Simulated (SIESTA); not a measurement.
# Bi: 7 runs along one coordinate

System: Bi (2 atoms in the cell).
Method: Kohn-Sham DFT of a periodic cell, PBE, PseudoDojo 0.4 standard NC, numerical atomic orbitals, no spin polarisation (SIESTA 5.4.2).

The 7 runs differ only in the geometry, by an even scaling of the cell at fixed fractional positions. The structure derives from an entry of the Crystallography Open Database.

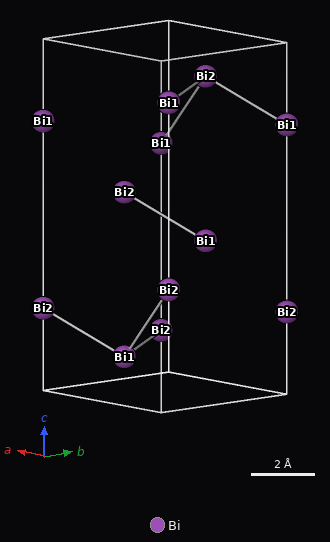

Figure 1. The structure of run 4 (ball-and-stick view of the cell 3 times as large as that of the calculation, set on its symmetry axes, seen at an oblique angle; atoms are numbered from 1 in the order of the input).

## Input of run 4
```
SystemName                      Bismuth
SystemLabel                     Bi
NumberOfSpecies                 1
NumberOfAtoms                   2
%block ChemicalSpeciesLabel
  1  83 Bi
%endblock ChemicalSpeciesLabel

LatticeConstant                 1.0 Ang
%block LatticeVectors
     2.2675000000     1.3091417354     3.9380000000
    -2.2675000000     1.3091417354     3.9380000000
     0.0000000000    -2.6182834708     3.9380000000
%endblock LatticeVectors
AtomicCoordinatesFormat         Fractional
%block AtomicCoordinatesAndAtomicSpecies
     0.7660000000     0.7660000000     0.7660000000  1  Bi
     0.2340000000     0.2340000000     0.2340000000  1  Bi
%endblock AtomicCoordinatesAndAtomicSpecies

%block kgrid.MonkhorstPack
    7   0   0  0.0
    0   7   0  0.0
    0   0   7  0.0
%endblock kgrid.MonkhorstPack
XC.Functional                   GGA
XC.Authors                      PBE
PAO.BasisSize                   DZP
PAO.EnergyShift                 0.002 Ry
Mesh.Cutoff                     500 Ry
OccupationFunction              FD
ElectronicTemperature           0.05 eV
MaxSCFIterations                120
SCF.MustConverge                false
SCF.Mixer.Method                Pulay
SCF.Mixer.Weight                0.25
SCF.Mixer.History               8
SCF.DM.Tolerance                5.0e-05
SCF.H.Tolerance                 1.0e-03 eV
WriteForces                     true
Charge.Mulliken                 end
```

Command:
```bash
siesta < Bi.fdf > Bi.out 2>&1
```

Run 6 differs from it as follows:
```diff
-     2.2675000000     1.3091417354     3.9380000000
-    -2.2675000000     1.3091417354     3.9380000000
-     0.0000000000    -2.6182834708     3.9380000000
+     2.2973389482     1.3263692602     3.9898217322
+    -2.2973389482     1.3263692602     3.9898217322
+     0.0000000000    -2.6527385203     3.9898217322
```

## Results, with one run withheld

| run | volume per atom (Å³) | free energy per atom, from the lowest run given (meV) | pressure (GPa) | gap on the mesh (eV) |
| --- | --- | --- | --- | --- |
| 1 | 32.965 | 71.98 | 6.65 | 0.32 |
| 2 | 33.667 | 46.28 | 5.13 | 0.30 |
| 3 | 34.368 | 26.83 | 3.77 | 0.29 |
| 4 | 35.070 | 13.05 | 2.56 | 0.28 |
| 5 | 35.771 | 4.27 | 1.49 | 0.27 |
| 6 | 36.472 | ? | ? | ? |
| 7 | 37.174 | 0.00 | −0.33 | 0.25 |

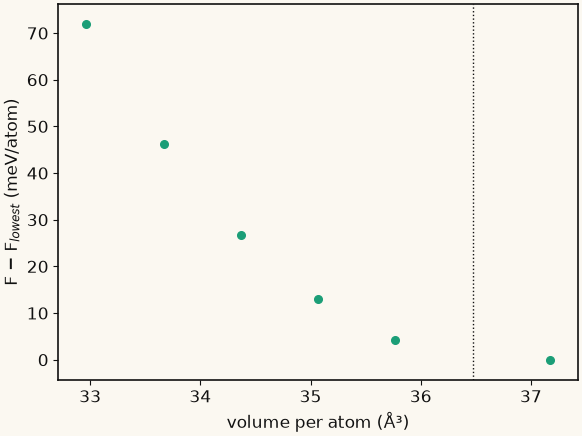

Figure 2. Free energy per atom of the runs given; the dotted line marks run 6.

Fit the runs given and predict run 6.

A cubic polynomial in V^(−2/3) (the Birch–Murnaghan form), fitted to the 6 runs given, misses them by at most 0.02 meV per atom. With x = V^(−2/3) − 0.09383 Å⁻², it reads F = 17.852 + 10493 x + 1.517e+06 x² + 3.6721e+06 x³ (meV per atom). At run 6 it gives 0.09 meV per atom, and the run itself gives −0.13. The slope of the fit gives a pressure −dF/dV of 0.47 GPa there, and the run prints 0.54 GPa. The two needn't agree exactly: the fit is approximate, and the printed stress carries an error of its own. The fit has its minimum at 36.836 Å³ per atom, where V d²F/dV² gives 46.6 GPa. Cell shape and fractional positions are held, so this is the stiffness under even scaling; the relaxed bulk modulus wasn't computed. The gap on the mesh goes, without turning, from 0.32 eV in run 1 to 0.25 eV in run 7; run 6 has 0.26 eV. These are gaps of this functional on this mesh, which can miss the band edges; they aren't the measured gap.

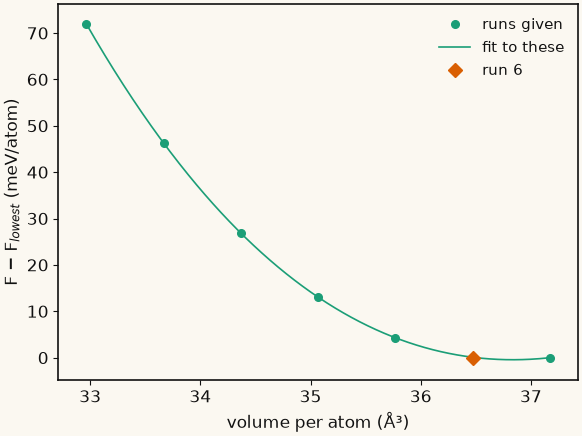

Figure 3. The fit and the withheld run.

## Some lines of the output (run 6)
```
[...]
outcell: Cell volume (Ang**3)        :     72.9448
stepf: Fermi-Dirac step function
siesta: Etot    =     -4464.817333
siesta: FreeEng =     -4464.818843
        iscf     Eharris(eV)        E_KS(eV)     FreeEng(eV)     dDmax    Ef(eV) dHmax(eV)
siesta: E_KS(eV) =            -4464.8552
siesta: E_KS - E_eggbox =     -4464.8552
siesta: Etot    =     -4464.855172
siesta: FreeEng =     -4464.856497
siesta:         Fermi =      -4.347861
siesta: Cell volume =         72.944788 Ang**3
    Orbital volume contribution        =           2.716289 eV
```

Notes: Spin–orbit coupling is left out, which matters for Bi. With a small basis of atomic orbitals these values can differ much from converged plane-wave results.

Cost: 7 timed runs behind this (PBE single point; inputs of 2 atoms) needed 21 to 26 s of wall time each (median 22 s), on one thread of Arm Neoverse V2. Launch command of the longest: `siesta Bi.fdf > Bi.out 2>&1`. The hosts were shared, so the times are rough.
